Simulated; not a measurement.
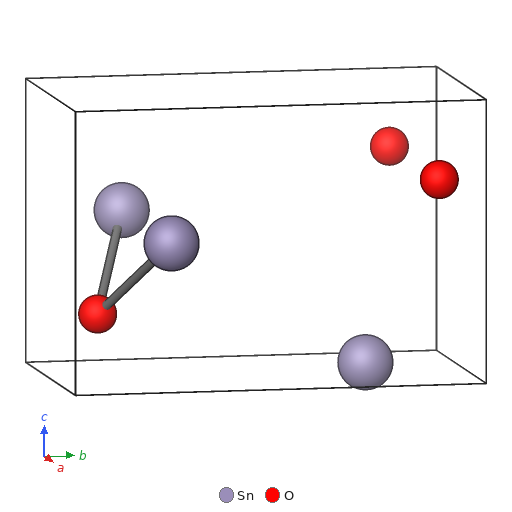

System: SnO, space group Pmn2_1 (No. 31). The picture shows the cell.

Starting cell:
```yaml
crystal:
  lattice:
    - [3.31561, 0.00000, 0.00000]
    - [0.00000, 5.70499, 0.00000]
    - [0.00000, 0.00000, 3.89416]
  atoms:
    - { symbol: Sn, position: [0.00000, 0.23379, 0.52617] }
    - { symbol: Sn, position: [0.50000, 0.76621, 0.02617] }
    - { symbol: O, position: [0.00000, 0.88536, 0.72383] }
    - { symbol: O, position: [0.50000, 0.11464, 0.22383] }
```

Computed with an electronic-structure code: one atom of a crystal moved along a line, all else fixed, by plane-wave density functional theory with PAW datasets, free energies less that of the undisturbed cell, pressure positive in compression; scalar-relativistic. Level: PBEsol, no spin polarisation.

```csv
setting,value
wave cutoff,420 eV
k mesh,8×6×8
occupations,Gaussian
smearing width,0.05 eV
k shift,"(0, 0, 0) (mesh steps)"
start,relaxed
moved atom,1
direction,"(0.7071, -0.7071, 0) (Cartesian unit vector)"
```

Predict the energy change, force along the direction (sum over moved atoms), pressure and gap on the k mesh against displacement. The displacement takes the values −0.200, −0.150, −0.100, −0.050, 0.000, 0.050, 0.100, 0.150, 0.175, 0.200 Å.

The energy rises on both sides of the starting structure, which is therefore a minimum along this path. The energy change is 0.1510 eV/cell at displacement −0.200 Å and 0.2307 eV/cell at 0.200 Å; the lowest computed point is at displacement 0.000 Å (0.0000 eV/cell), and no other minimum shows. The force along the direction (sum over moved atoms) falls from 1.35 eV/Å at displacement −0.200 Å to −2.54 eV/Å at 0.200 Å, and changes sign near 0.000 Å. The pressure rises from −3.346 GPa at displacement −0.200 Å to 5.690 GPa at 0.200 Å, and changes sign near 0.000 Å.

```json
{"displacement (Å)": "-0.200", "energy change (eV/cell)": "0.1510", "force along the direction (sum over moved atoms) (eV/Å)": "1.35", "pressure (GPa)": "-3.346", "gap on the k mesh (eV)": "1.060"}
{"displacement (Å)": "-0.150", "energy change (eV/cell)": "0.0897", "force along the direction (sum over moved atoms) (eV/Å)": "1.10", "pressure (GPa)": "-2.677", "gap on the k mesh (eV)": "1.109"}
{"displacement (Å)": "-0.100", "energy change (eV/cell)": "0.0421", "force along the direction (sum over moved atoms) (eV/Å)": "0.80", "pressure (GPa)": "-1.907", "gap on the k mesh (eV)": "1.156"}
{"displacement (Å)": "-0.050", "energy change (eV/cell)": "0.0111", "force along the direction (sum over moved atoms) (eV/Å)": "0.43", "pressure (GPa)": "-1.021", "gap on the k mesh (eV)": "1.200"}
{"displacement (Å)": "0.000", "energy change (eV/cell)": "0.0000", "force along the direction (sum over moved atoms) (eV/Å)": "0.00", "pressure (GPa)": "-0.005", "gap on the k mesh (eV)": "1.240"}
{"displacement (Å)": "0.050", "energy change (eV/cell)": "0.0124", "force along the direction (sum over moved atoms) (eV/Å)": "-0.51", "pressure (GPa)": "1.158", "gap on the k mesh (eV)": "1.275"}
{"displacement (Å)": "0.100", "energy change (eV/cell)": "0.0521", "force along the direction (sum over moved atoms) (eV/Å)": "-1.10", "pressure (GPa)": "2.484", "gap on the k mesh (eV)": "1.304"}
{"displacement (Å)": "0.150", "energy change (eV/cell)": "0.1234", "force along the direction (sum over moved atoms) (eV/Å)": "-1.77", "pressure (GPa)": "3.989", "gap on the k mesh (eV)": "1.328"}
{"displacement (Å)": "0.175", "energy change (eV/cell)": "0.1722", "force along the direction (sum over moved atoms) (eV/Å)": "-2.14", "pressure (GPa)": "4.814", "gap on the k mesh (eV)": "1.337"}
{"displacement (Å)": "0.200", "energy change (eV/cell)": "0.2307", "force along the direction (sum over moved atoms) (eV/Å)": "-2.54", "pressure (GPa)": "5.690", "gap on the k mesh (eV)": "1.344"}
```

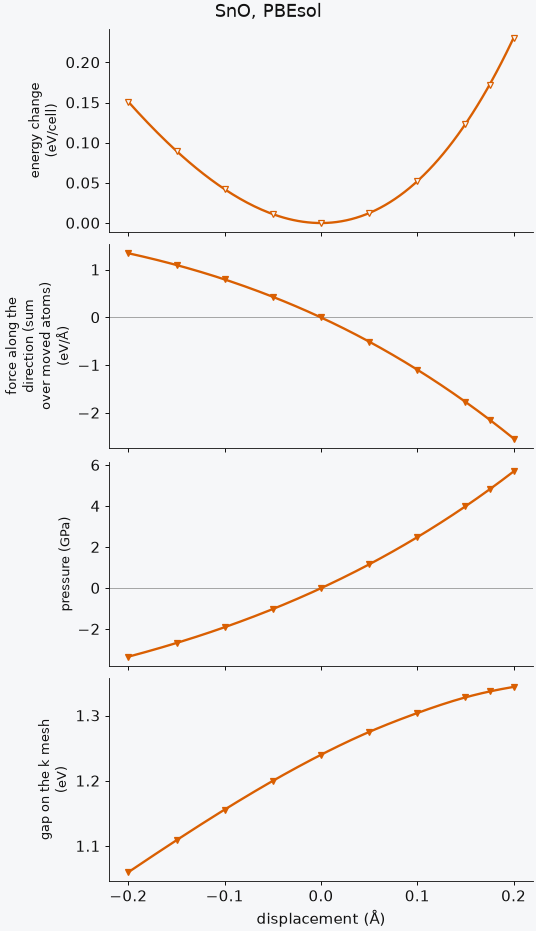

Cost: 10 of the runs behind this (PBEsol single point; inputs of 4 atoms) took 11 to 23 s of wall time each (median 22 s), on one thread (processor not recorded). The program was a development build.
